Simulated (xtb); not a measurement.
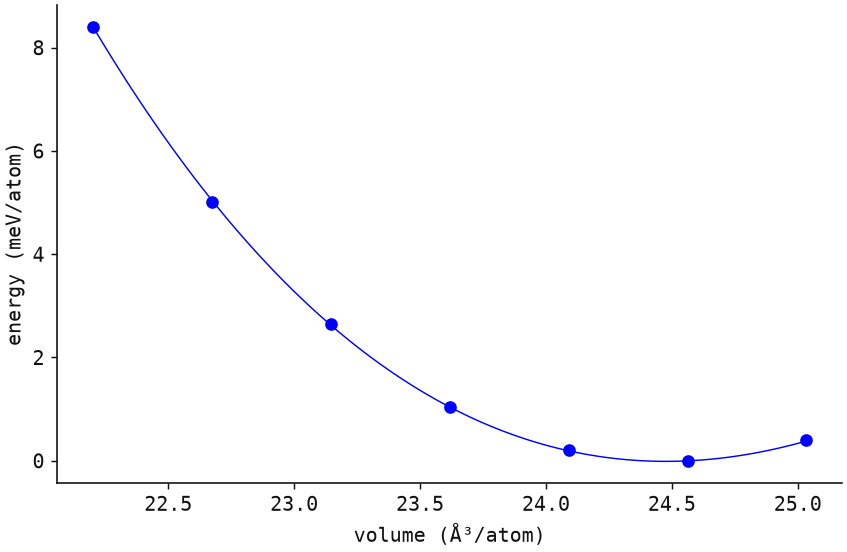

The picture above shows the energy against volume.

Method: interatomic potential or force field; energies at scaled volumes of the given cell, shape and fractions fixed, counted from the fit's minimum, third-order Birch-Murnaghan fit (xtb 6.7.1).

Question: For which of these solids was it computed?
A. ZnSiAs₂, I-42d (No. 122)
B. Ge, P6_3/mmc (No. 194)
C. Na₃P, P6_3/mmc (No. 194)

Answer: C, Na₃P: energy from 0.00 meV/atom to 8.39 meV/atom, V0 24.48 Å³/atom, B0 10.4 GPa. The others give: Ge, energy from 0.17 meV/atom to 14.79 meV/atom, V0 22.76 Å³/atom, B0 57 GPa; ZnSiAs₂, energy from 0.00 meV/atom to 24.54 meV/atom, V0 21.05 Å³/atom, B0 62.2 GPa.

For Ge, limits of the calculation: periodic GFN-FF energy per atom depends on the supercell; shape and atomic fractions are frozen while scaling, which makes layered, chain and framework solids too stiff.

For Na₃P, limits of the calculation: periodic GFN-FF energy per atom depends on the supercell; shape and atomic fractions are frozen while scaling, which makes layered, chain and framework solids too stiff.

For ZnSiAs₂, limits of the calculation: periodic GFN-FF energy per atom depends on the supercell; shape and atomic fractions are frozen while scaling, which makes layered, chain and framework solids too stiff.

Time and hardware: 3 timed runs behind this needed 0.19 to 0.65 s of wall time each, on one thread of various Arm Neoverse and Intel Xeon processors. Launch command: `xtb POSCAR --gfnff --grad`. The hosts were shared with other jobs, which can slow a run.
